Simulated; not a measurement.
BaHfO₃

```xyz
5
Lattice="4.2062 0.0000 0.0000 0.0000 4.2062 0.0000 0.0000 0.0000 4.2062" Properties=species:S:1:pos:R:3 pbc="T T T"
Ba    2.1031    2.1031    2.1031
Hf    0.0000    0.0000    0.0000
O     0.0000    2.1031    0.0000
O     0.0000    0.0000    2.1031
O     2.1031    0.0000    0.0000
```

Space group Pm-3m; a cell that goes back to a database of computed crystals (as listed there, or changed since), not necessarily the ambient phase.

All numbers below come from DFT PBE, scalar-relativistic, plane waves, PAW.

Core electrons are frozen (PAW), and the valence fields are smoothed inside the atomic spheres.

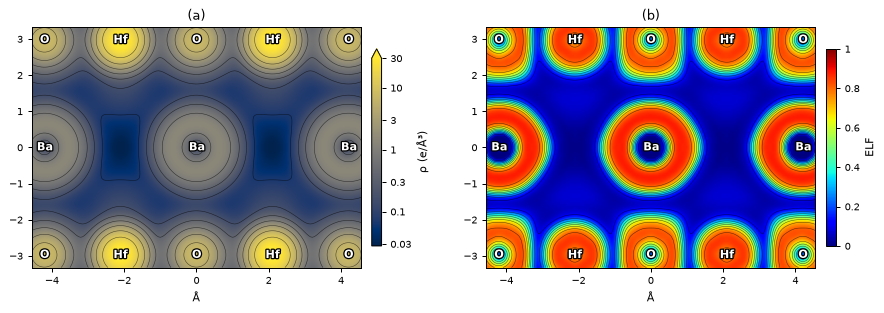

Figure 1. (a) valence charge density (pseudo); (b) ELF on the (11̄0) plane of the conventional cell.

Q: What do the fields say about this system?

A:
- The plane passes through Ba, Hf and O nuclei.
- Hf–O (2.10 Å): the density is about 0.73 e/Å³ at the midpoint; the ELF peaks at about 0.85 in the valence shell of O, 0.6 Å from its nucleus, and drops to about 0.15 between the two atoms (no shared electron pair shows on this line).
- Ba–O (2.97 Å): the density is about 0.15 e/Å³ at the midpoint; the ELF is about 0.10 at the midpoint (a largely ionic contact).
- Between the atoms the lowest density in this plane is 0.03 e/Å³.
- The features right at Ba and Hf lie inside the PAW spheres, where the map follows smoothed inner orbitals and isn't to be read closely.

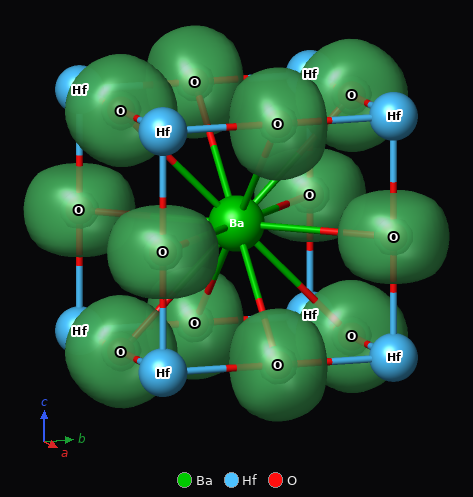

Figure 2. Isosurface of the electron localisation function at 0.65 (green), seen slightly off an axis. Core shells and regions of very low density are left out. Sticks mark near contacts.

Q: Describe the localisation domains.

A: The surface consists of three regions wrapped around O (the valence shell of each), counted in one cell of 5 atoms. Any copies at cell faces, edges or corners count once.

Q: Does the calculation make it a metal, or give it a gap?

A: It is gapped, with a Kohn–Sham gap of 3.6 eV at the computed k-points (the band edges may lie off the mesh, which would make the gap smaller).

Time and hardware: the PBE cell relaxation behind this (5 atoms in its input) needed 28 s of wall time on one thread of Arm Neoverse V1, with a peak memory of 0.39 GiB. Command: `dft run input.yaml --threads 1 --pin off --max-ram 2560MiB --backend cpu --events-out ev --progress --plain --runs-dir out`. The host was shared, so the time is rough. The program was a development build.
